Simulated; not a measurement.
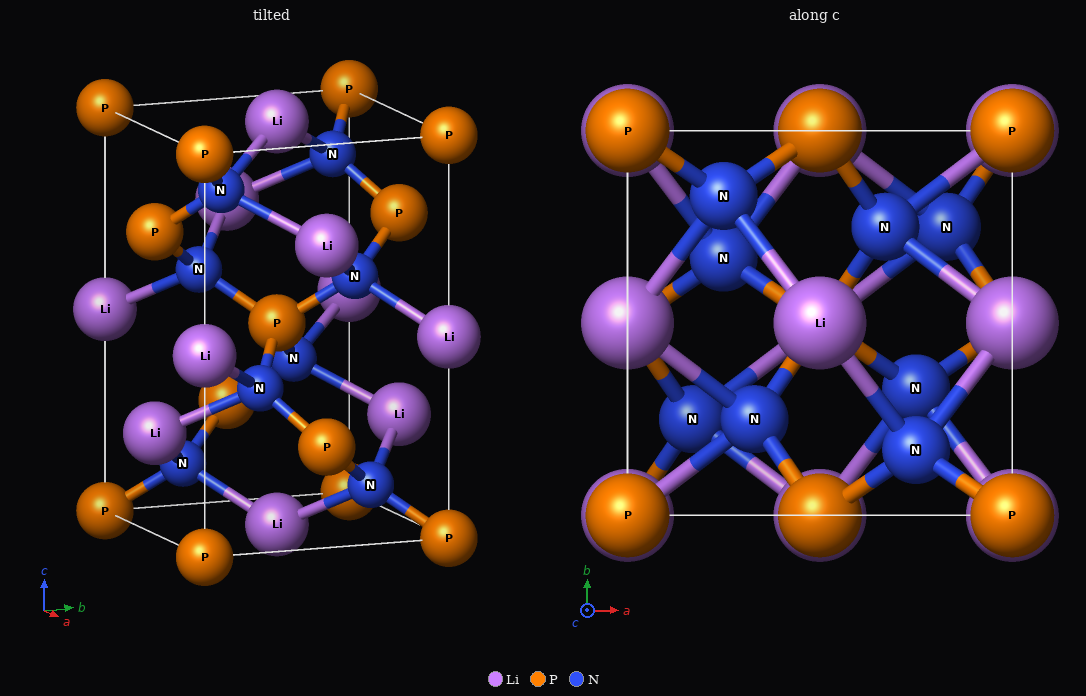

A ball-and-stick rendering, viewed slightly off an axis and along the c axis. The conventional unit cell is drawn as a box. Cell: a = 4.575 Å, b = 4.575 Å, c = 7.118 Å, α = 90.00°, β = 90.00°, γ = 90.00°.

In words:

The material is LiPN$_{2}$. The lattice is body-centred tetragonal and the space group I-42d (No. 122). In terms of structure types, this is chalcopyrite. One cell contains 4 Li, 4 P, 8 N, 16 atoms in all. The Li atoms are each bonded to four N at about 2.1 Å. The coordination shell of P holds four N in a tetrahedral arrangement at about 1.6 Å. Each N atom is coordinated by two Li and two P (about 2.1 Å to Li, 1.6 Å to P). The bonds build a three-dimensional framework.

Its origin is a structure as deposited in the Crystallography Open Database. Earlier steps of the study may have refined or changed the cell and positions. An electronic-structure calculation with the program was run on it.

Run time: a run of the PBE single point behind this (8 atoms in its input) took 1.8 s (wall time) on 4 threads of Arm Neoverse V1, with a peak memory of 0.35 GiB. The host was shared, and the program was a development build.
